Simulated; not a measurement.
## Run report: CoSi, single-point calculation (part 3 of 3)

CoSi (4 atoms in the cell); DFT r2SCAN, scalar-relativistic, plane waves, PAW, spin-polarised; cutoff 500 eV, 10×10×10 k-mesh, Gaussian smearing of 0.1 eV, collinear spins. The structure derives from a Materials Project entry.

Geometry of the input (Å; fractional positions):
```
0.0000  -3.8701  0.0000
3.8701  0.0000  0.0000
-1.9350  1.9350  4.9382
Co 0.2500  0.7500  0.5000
Co 0.7500  0.2500  0.5000
Si 0.6338  0.6338  0.2675
Si 0.3662  0.3662  0.7325
```

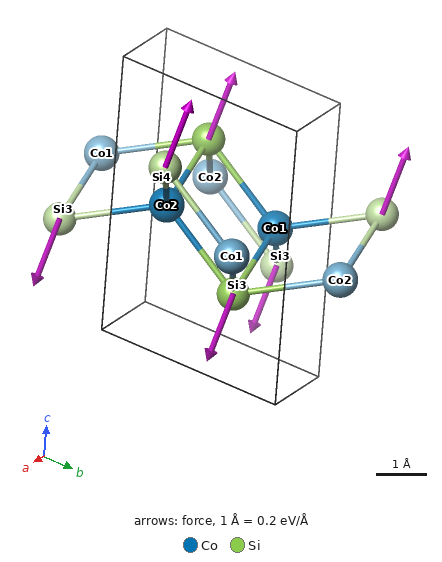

**Figure 1.** Forces on the atoms as pink arrows (ball-and-stick view of the cell of the calculation, seen slightly off an axis; neighbours outside the cell are drawn fainter; atoms are numbered from 1 in the order of the input). The largest act on Si3, Si4 (0.30 eV/Å). The geometry is not a stationary point of this energy.

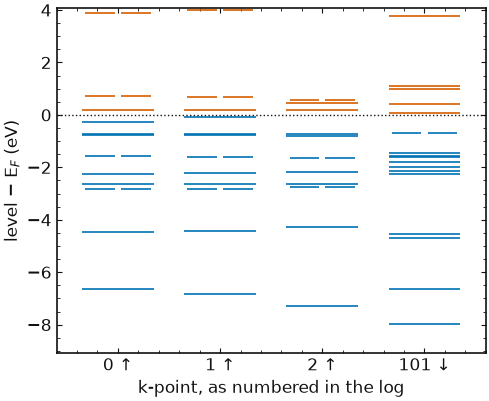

**Figure 2.** Kohn–Sham levels near the Fermi level (dotted) at the few k-points that the log prints; levels within 0.02 eV of each other stand side by side. The system is metallic on the full mesh.

### Results in brief

```csv
quantity,value
outcome,converged
electrons treated,42
free energy,−11540.3497 eV
Fermi energy,7.552 eV
gap on the k-point mesh,none (metallic)
net moment of the cell,0.00 μB
integrated absolute moment,0.00 μB
largest force (length of the vector),0.302 eV/Å
wall time,6.3 min (CPU time 12 min)
peak memory,0.82 GiB
```

### Notes

The program warns: starting moments were lost or changed; no lower state was ruled out.

Hardware: 2 threads of Arm Neoverse N1. The host was shared with other jobs. The program was a development build.
